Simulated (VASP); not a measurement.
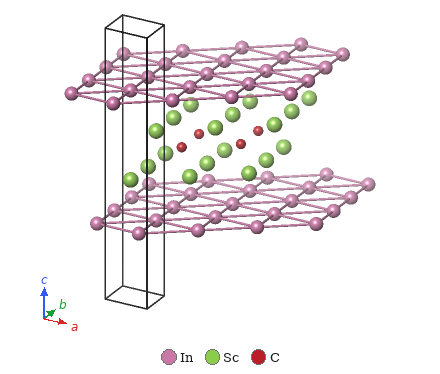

Sc₂InC (space group P6_3/mmc, No. 194): a cell listed in the Materials Project, as set up for an electronic-structure calculation.

Bonds are taken as In–In below 3.8 Å; Sc is left out of the net, as the electropositive filling of the structure. Atoms with one bond or none are removed and atoms with two bonds are replaced by edges, until no such atom is left.

### What kind of net remains, and which atoms are its nodes?

A uninodal 6-connected, two-periodic (layers) net: In is a 6-connected node. C drops out.

### Which named net is it?

It is the hxl net, known from the triangular lattice.

### How do the layers lie?

The layers lie parallel to (001).

### Give the point symbol of each node (shortest cycle at each angle).

In: 3^6.4^6.5^3.

Time and hardware: the PBE single point behind this (8 atoms in its input) took 3.3 min of wall time on one MPI rank of Intel Xeon 6975P-C (Granite Rapids). Command: `mpirun -np 1 vasp_std > vasp.out`. The host was shared with other jobs.
